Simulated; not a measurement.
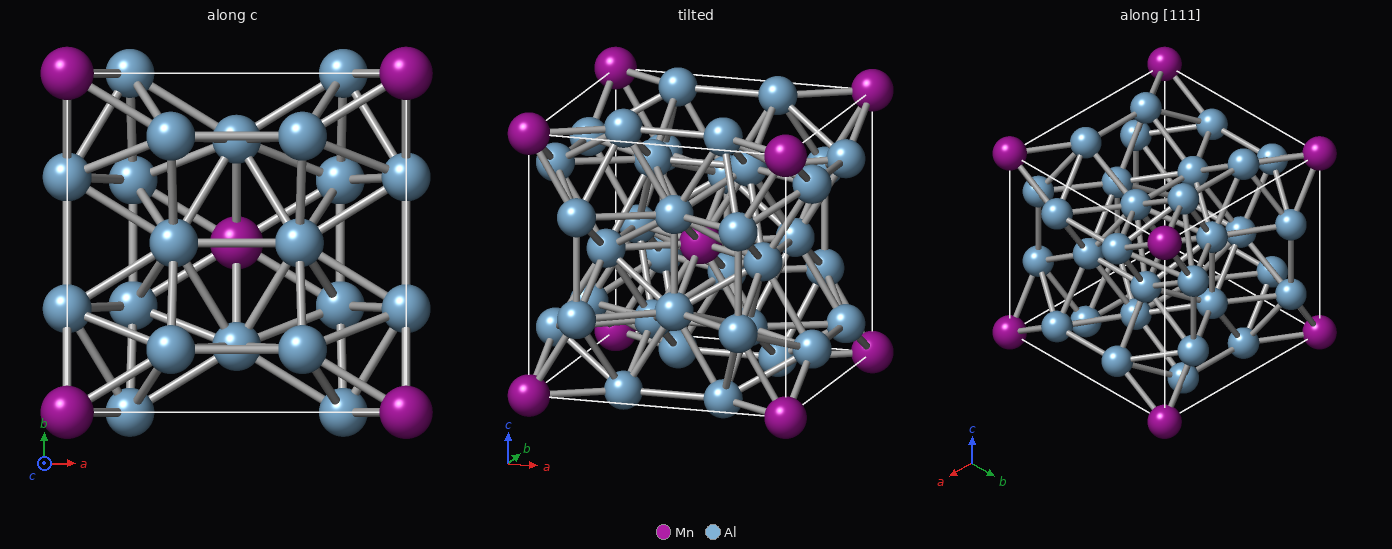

The crystal in a ball-and-stick representation, seen along the c axis, slightly off an axis and along [111]. Lines trace the edges of the conventional unit cell.

Q: Count the atoms and give the formula.

A: MnAl12. The cell holds 2 Mn, 24 Al, counting shared atoms by their share.

Q: What kind of lattice is this?

A: Body-centred cubic.

Q: Describe the connectivity.

A: The bonds build a three-dimensional framework.

Starting structure: a structure listed in the Materials Project. The cell was then strained or its atoms displaced on purpose. The atoms were relaxed in a fixed cell with DFT PBE, scalar-relativistic, plane waves, PAW.

Cost: the PBE relaxation behind this (13 atoms in its input) took 24 s of wall time on 4 threads of Intel Xeon at 2.7 GHz, with a peak memory of 0.75 GiB. The host was shared, and the program was a development build.
